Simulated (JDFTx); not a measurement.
**SnSe: 7 runs along one coordinate**

System: SnSe (Fm-3m, 2 atoms in the cell).
Method: Kohn-Sham DFT of a periodic cell, PBE, PseudoDojo-SR-PBE-0.5-standard, no spin polarisation (JDFTx 1.7.0 (patched build)).

The 7 runs differ only in the geometry, by an even scaling of the cell at fixed fractional positions. The structure derives from an entry of the Crystallography Open Database.

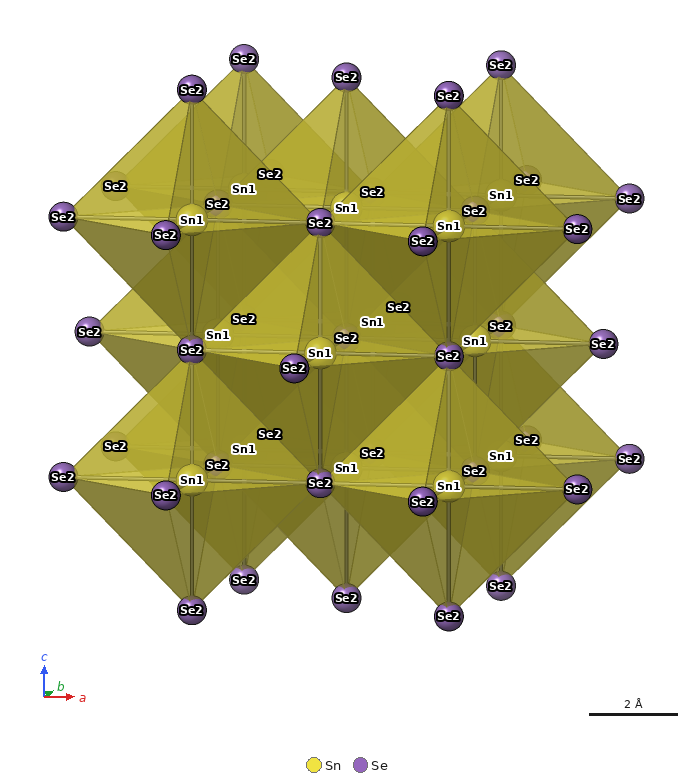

Figure 1. The structure of run 4 (polyhedral view of the cell 4 times as large as that of the calculation, set on its symmetry axes, seen slightly off an axis; polyhedra are completed across the faces of the cell; atoms are numbered from 1 in the order of the input).

**Input of run 4**
```
lattice \
    0.0000000000     5.6880756351     5.6880756351 \
    5.6880756351     0.0000000000     5.6880756351 \
    5.6880756351     5.6880756351     0.0000000000
coords-type Lattice
ion Sn     0.0000000000     0.0000000000     0.0000000000 1
ion Se     0.5000000000     0.5000000000     0.5000000000 1

ion-species pseudo/Sn.upf
ion-species pseudo/Se.upf
elec-cutoff 43
elec-ex-corr gga-PBE
kpoint-folding 8 8 8
elec-smearing Fermi 0.0018374661
elec-n-bands 22
electronic-SCF nIterations 100 energyDiffThreshold 1e-08
electronic-minimize nIterations 30 energyDiffThreshold 1e-7
forces-output-coords Cartesian

dump-name run.$VAR
dump End Ecomponents EigStats BandEigs Kpoints Forces Stress ElecDensity Dtot KEdensity
```

Command:
```bash
jdftx -c 1 -i SnSe.in -o SnSe.out
```

Run 3 differs from it as follows:
```diff
-    0.0000000000     5.6880756351     5.6880756351 \
-    5.6880756351     0.0000000000     5.6880756351 \
-    5.6880756351     5.6880756351     0.0000000000
+    0.0000000000     5.6498994806     5.6498994806 \
+    5.6498994806     0.0000000000     5.6498994806 \
+    5.6498994806     5.6498994806     0.0000000000
```

**Results, with one run withheld**

| run | volume per atom (Å³) | free energy per atom, from the lowest run given (meV) | pressure (GPa) | gap on the mesh (eV) |
| --- | --- | --- | --- | --- |
| 1 | 25.635 | 29.02 | 4.67 | 0.75 |
| 2 | 26.180 | 15.51 | 3.28 | 0.73 |
| 3 | 26.725 | ? | ? | ? |
| 4 | 27.271 | 1.43 | 0.92 | 0.58 |
| 5 | 27.816 | 0.00 | −0.08 | 0.49 |
| 6 | 28.362 | 1.79 | −0.98 | 0.41 |
| 7 | 28.907 | 6.49 | −1.79 | 0.34 |

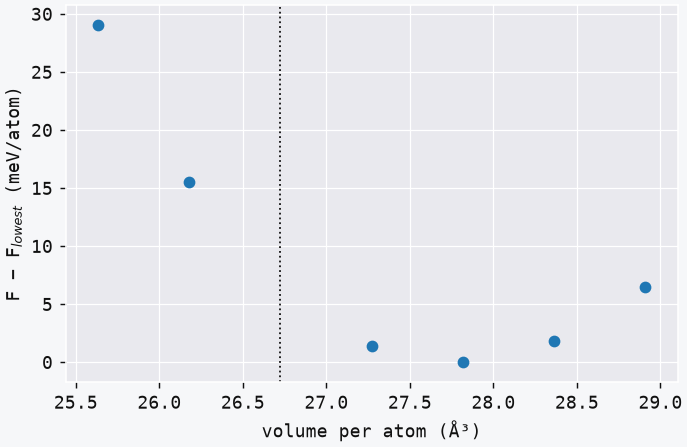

Figure 2. Free energy per atom of the runs given; the dotted line marks run 3.

Estimate the energy of run 3 from the others.

A cubic polynomial in V^(−2/3) (the Birch–Murnaghan form), fitted to the 6 runs given, misses them by under 0.01 meV per atom. With x = V^(−2/3) − 0.11024 Å⁻², it reads F = 1.1565 + 1937.4 x + 8.0501e+05 x² + 1.8074e+06 x³ (meV per atom). At run 3 it gives 6.47 meV per atom, and the run itself gives 6.46. The slope of the fit gives a pressure −dF/dV of 2.05 GPa there, and the run prints 2.04 GPa. The fit has its minimum at 27.776 Å³ per atom, where V d²F/dV² gives 48.7 GPa: the bulk modulus at this level, since symmetry fixes the shape and the positions. The gap on the mesh goes, without turning, from 0.75 eV in run 1 to 0.34 eV in run 7; run 3 has 0.67 eV. These are gaps of this functional on this mesh, which can miss the band edges; they aren't the measured gap.

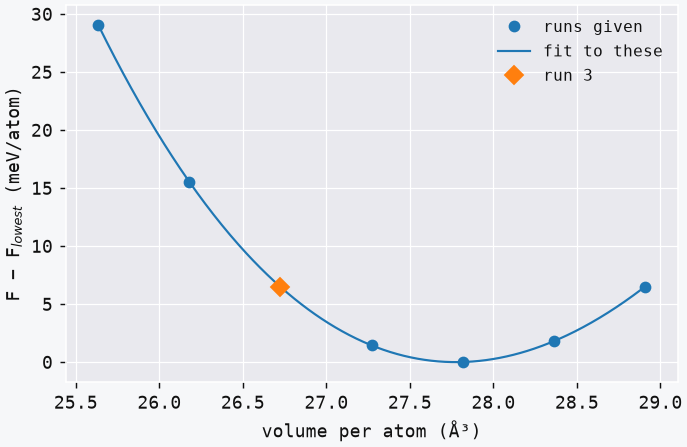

Figure 3. The fit and the withheld run.

**Some lines of the output (run 3)**
```
[...]
unit cell volume = 360.705
     Etot =     -179.1223520181527817
        F =     -179.1223533677374462
	HOMO-LUMO gap: +0.024468
	Optical gap  : +0.024468 at state 4 ( [ +0.000000 +0.000000 +0.500000 ] spin 0 )
```

Notes: Points of doubt noted for this run: empty levels loose.

Cost: 7 timed runs behind this (PBE equation of state; inputs of 2 atoms) took 98 s to 2 min of wall time each (median 1.7 min), on one thread of Arm Neoverse V2. The hosts were shared, so the times are rough.
